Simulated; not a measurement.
System: Ga2Pt.

Space group Fm-3m; the calculation finds a residual pressure of about 6 GPa at this fixed cell. Spin-orbit coupling, left out here, splits and shifts the levels of such heavy elements, by tenths of an eV up to several eV.

```yaml
crystal:
  lattice:
    - [5.91100, 0.00000, 0.00000]
    - [0.00000, 5.91100, 0.00000]
    - [0.00000, 0.00000, 5.91100]
  atoms:
    - { symbol: Ga, position: [0.25000, 0.25000, 0.25000] }
    - { symbol: Ga, position: [0.75000, 0.75000, 0.25000] }
    - { symbol: Ga, position: [0.75000, 0.25000, 0.75000] }
    - { symbol: Ga, position: [0.25000, 0.75000, 0.75000] }
    - { symbol: Ga, position: [0.75000, 0.25000, 0.25000] }
    - { symbol: Ga, position: [0.25000, 0.75000, 0.25000] }
    - { symbol: Ga, position: [0.25000, 0.25000, 0.75000] }
    - { symbol: Ga, position: [0.75000, 0.75000, 0.75000] }
    - { symbol: Pt, position: [0.00000, 0.00000, 0.00000] }
    - { symbol: Pt, position: [0.50000, 0.50000, 0.00000] }
    - { symbol: Pt, position: [0.50000, 0.00000, 0.50000] }
    - { symbol: Pt, position: [0.00000, 0.50000, 0.50000] }
```

Method: DFT PBE, scalar-relativistic, plane waves, PAW.

**What makes up the frontier states of this crystal?**

The calculation finds no gap at the Fermi level. The states at the Fermi level: Ga 4p (60 %), Pt 5d (25 %) and Ga 4s (10 %) by Löwdin projection on a minimal orbital set; in space Pt about 55 % and Ga about 45 %. The two measures disagree here: the projection uses a minimal set of atomic orbitals, while the spatial cells share out diffuse density by volume.

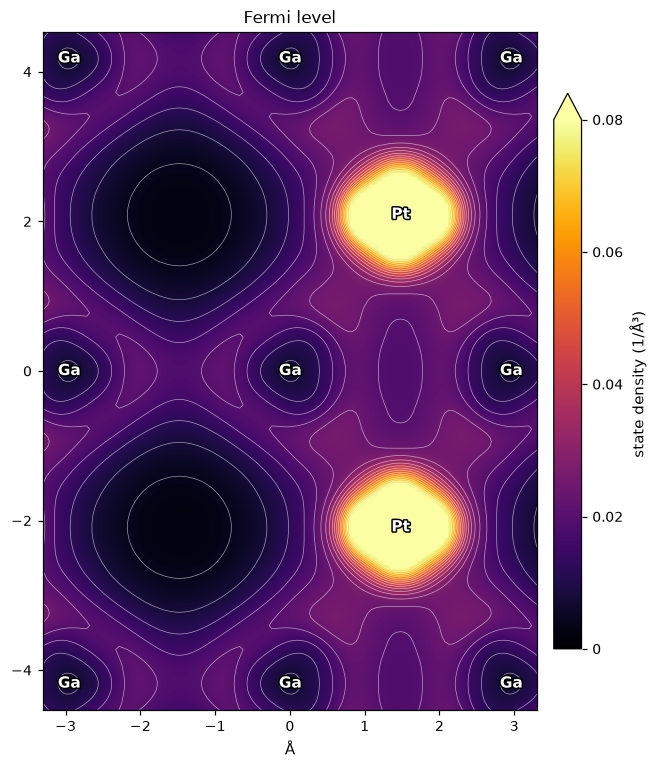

Computed densities of these states (window −0.25 to +0.25 eV about the Fermi level) on the (110) plane of the conventional cell.

In a PAW calculation such maps are meaningful between the atoms, not at the nuclei.

Of two timed runs behind this (inputs of 3 atoms), the shorter took 6 s of wall time and the longer 43 s, on one thread of Arm Neoverse N1. Launch command: `dft run input.yaml --threads 1 --pin off --max-ram 2560MiB --backend cpu --events-out ev --progress --plain --runs-dir out`. The hosts were shared, so the times are rough. The program was a development build.
